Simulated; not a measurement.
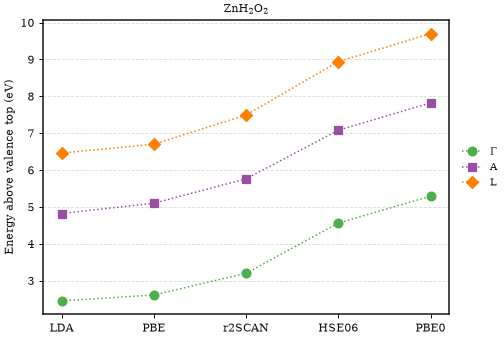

Lowest conduction level at each named k point, counted from the valence-band top at M, by several methods on one cell of ZnH₂O₂, space group P-3m1, 5 atoms in the cell, relaxed with r2SCAN+rVV10; a = 3.174 Å, c = 4.524 Å (hexagonal axes). All runs are without spin-orbit coupling and carry no moments. The names follow the standardised cell of this lattice; in reduced coordinates of the cell that was run, A is (0, 0, 0.5), L is (0.5, 0, 0.5) and M is (0.5, 0, 0). The cell is at 7 GPa in PBE.

> Does HSE06 shift these levels rigidly from PBE?

The shifts are +1.95 eV at Γ, +1.98 eV at A and +2.24 eV at L, and at points that aren't plotted +2.11 eV (M), +2.46 eV (K) and +2.49 eV (H): over the named points that both runs hold, a spread of 0.54 eV on a mean of 2.21 eV, so one shift doesn't describe them.

> How do the methods rank at Γ?

From low to high: LDA 2.45, PBE 2.61, r2SCAN 3.20, HSE06 4.56, PBE0 5.29 eV.

> Do the methods agree on which of these conduction levels is lowest?

Yes: all put it at Γ.

| method | program | Γ (eV) | A (eV) | L (eV) |
| --- | --- | --- | --- | --- |
| LDA | unnamed code | 2.45 | 4.82 | 6.46 |
| PBE | unnamed code | 2.61 | 5.10 | 6.70 |
| r2SCAN | unnamed code | 3.20 | 5.76 | 7.49 |
| HSE06 | unnamed code | 4.56 | 7.08 | 8.94 |
| PBE0 | unnamed code | 5.29 | 7.82 | 9.70 |

Settings. LDA: built-in PAW set, 12×12×6 k mesh, 420 eV cutoff, fixed occupations. PBE: built-in PAW set, 12×12×6 k mesh, 420 eV cutoff, Fermi-Dirac smearing of 0.02 eV. r2SCAN: built-in PAW set, 12×12×6 k mesh, 500 eV cutoff, fixed occupations. HSE06: built-in PAW set, 6×6×4 k mesh, 420 eV cutoff, fixed occupations. PBE0: built-in PAW set, 6×6×4 k mesh, 420 eV cutoff, fixed occupations.

These are five of the 6 methods that were run on this cell. The cell comes from a database of computed structures, and whether it is the stable form of this composition wasn't checked. LDA, r2SCAN, HSE06 and PBE0: the PAW data sets were made with another functional. LDA, GGA and most meta-GGA functionals understate gaps. PBE0: the k mesh is thin for exact exchange. The names follow the standardised cell of this lattice; in reduced coordinates of the cell that was run, M is (0.5, 0, 0), K is (0.333, 0.333, 0) and H is (0.333, 0.333, 0.5).

Wall-clock times with 5 atoms in the input: LDA single point, 1.5 s; PBE single point, 2.6 s; r2SCAN single point, 6.1 s; PBE0 single point, 25 s; HSE06 single point, 44 s. They ran on 4 threads of Arm Neoverse N1 or Arm Neoverse V1. Launch command of the longest: `dft run input.yaml --threads 4 --pin off --max-ram 4608MiB --backend cpu --events-out ev --progress --plain --runs-dir out`. This isn't a like-for-like benchmark. The hosts were shared with other jobs. The program was a development build.
